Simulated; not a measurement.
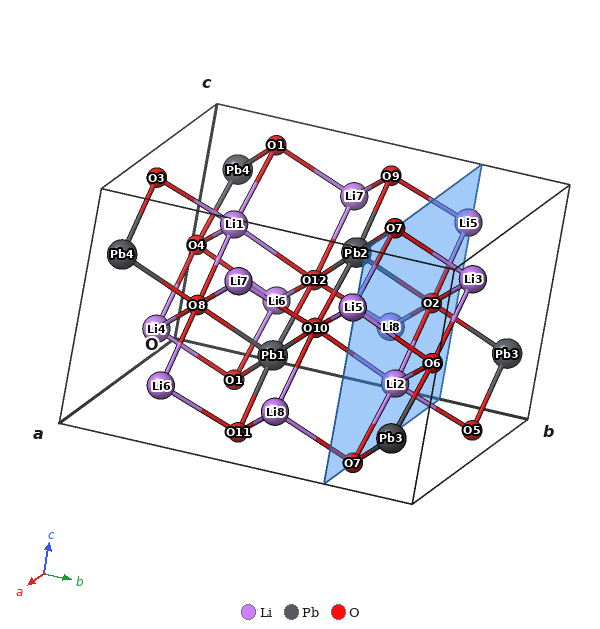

For Li₂PbO₃, coordinates from a relaxation with DFT PBE, scalar-relativistic, plane waves, PAW: the shaded plane is a symmetry element of the crystal. Geometry calculated from the standardised cell; symmetry tolerance 0.002 Å.

a = 5.501 Å, b = 9.386 Å, c = 5.558 Å, α = 90.00°, β = 111.14°, γ = 90.00°.

```json
{"atom": "Li1", "x": "0.5000", "y": "0.2420", "z": "0.7500"}
{"atom": "Li2", "x": "0.5000", "y": "0.7580", "z": "0.2500"}
{"atom": "Li3", "x": "0.5000", "y": "0.9185", "z": "0.7500"}
{"atom": "Li4", "x": "0.5000", "y": "0.0815", "z": "0.2500"}
{"atom": "Pb1", "x": "0.5000", "y": "0.4114", "z": "0.2500"}
{"atom": "Pb2", "x": "0.5000", "y": "0.5886", "z": "0.7500"}
{"atom": "O1", "x": "0.2500", "y": "0.2500", "z": "0.0000"}
{"atom": "O2", "x": "0.2500", "y": "0.7500", "z": "0.5000"}
{"atom": "O3", "x": "0.7574", "y": "0.0795", "z": "0.9867"}
{"atom": "O4", "x": "0.2426", "y": "0.0795", "z": "0.5133"}
{"atom": "O5", "x": "0.2426", "y": "0.9205", "z": "0.0133"}
{"atom": "O6", "x": "0.7574", "y": "0.9205", "z": "0.4867"}
{"atom": "Li5", "x": "0.0000", "y": "0.7420", "z": "0.7500"}
{"atom": "Li6", "x": "0.0000", "y": "0.2580", "z": "0.2500"}
{"atom": "Li7", "x": "0.0000", "y": "0.4185", "z": "0.7500"}
{"atom": "Li8", "x": "0.0000", "y": "0.5815", "z": "0.2500"}
{"atom": "Pb3", "x": "0.0000", "y": "0.9114", "z": "0.2500"}
{"atom": "Pb4", "x": "0.0000", "y": "0.0886", "z": "0.7500"}
{"atom": "O7", "x": "0.7500", "y": "0.7500", "z": "0.0000"}
{"atom": "O8", "x": "0.7500", "y": "0.2500", "z": "0.5000"}
{"atom": "O9", "x": "0.2574", "y": "0.5795", "z": "0.9867"}
{"atom": "O10", "x": "0.7426", "y": "0.5795", "z": "0.5133"}
{"atom": "O11", "x": "0.7426", "y": "0.4205", "z": "0.0133"}
{"atom": "O12", "x": "0.2574", "y": "0.4205", "z": "0.4867"}
```

Question: Is it a mirror or a glide plane, and what is the operation?

Answer: It is a glide plane with glide vector (1/2, 0, 1/2), parallel to (0 1 0), through (1/2, 3/4, 1/2): x, y, z → x+1/2, −y+3/2, z+1/2.

Question: Onto which atom does it carry each atom (up to whole multiples of a, b and c)?

Answer: Li1 → Li6, Li2 → Li5, Li3 → Li8, Li4 → Li7, Pb1 → Pb4, Pb2 → Pb3, O1 → O8, O2 → O7, O3 → O12, O4 → O11, O5 → O10, O6 → O9, Li5 → Li2, Li6 → Li1, Li7 → Li4, Li8 → Li3, Pb3 → Pb2, Pb4 → Pb1, O7 → O2, O8 → O1, O9 → O6, O10 → O5, O11 → O4, O12 → O3.

Question: What is the crystal's space group?

Answer: No. 15, C2/c.

The PBE cell relaxation behind this (12 atoms in its input) took 3.2 min of wall time on one thread of Arm Neoverse V2, with a peak memory of 0.62 GiB. The command was `dft run input.yaml --threads 1 --pin off --max-ram 2560MiB --backend cpu --events-out ev --progress --plain --runs-dir out`. The host was shared, and the program was a development build.
